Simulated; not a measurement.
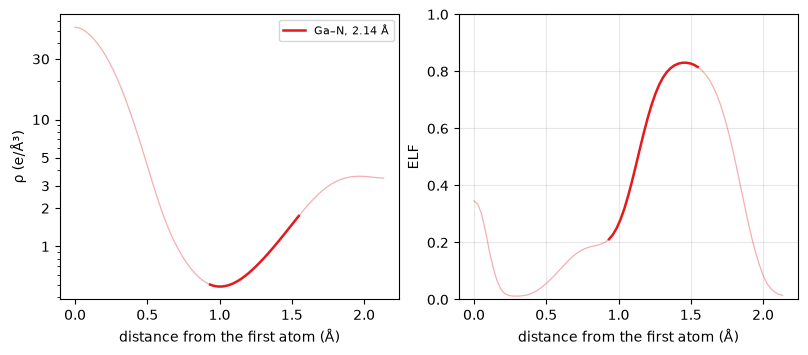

The picture shows: GaN. Valence electron density and ELF along straight lines between neighbouring atoms. Thin, pale parts lie inside the atomic spheres.

Space group Fm-3m; a structure from a database of computed crystals, not necessarily the ambient phase; computed pressure about −10 GPa in this cell.

The calculation used an electronic-structure code, Kohn-Sham DFT of a periodic cell, HSE06 form with a typed share of exact exchange, built-in PAW.

Core electrons are frozen (PAW), and the valence fields are smoothed inside the atomic spheres.

```
Ga N
1.0
     4.27047    0.00000    0.00000
     0.00000    4.27047    0.00000
     0.00000    0.00000    4.27047
Ga N
4 4
Direct
  0.00000 0.00000 0.00000
  0.50000 0.50000 0.00000
  0.50000 0.00000 0.50000
  0.00000 0.50000 0.50000
  0.50000 0.00000 0.00000
  0.00000 0.50000 0.00000
  0.00000 0.00000 0.50000
  0.50000 0.50000 0.50000
```

Q: What can be read from the curves?

A: Ga–N (2.14 Å): ρ at the midpoint is about 0.5 e/Å³; the ELF peaks at about 0.85 in the valence shell of N, 0.7 Å from its nucleus, and is about 0.35 at the midpoint.

Cost: the run behind this (2 atoms in its input) took 9.3 s on 2 threads of Arm Neoverse V1, with a peak memory of 0.7 GiB. The command was `dft run input.yaml --threads 2 --pin off --max-ram 5632MiB --backend cpu --events-out ev --progress --plain --runs-dir out`. The host was shared with other jobs. The program was a development build.
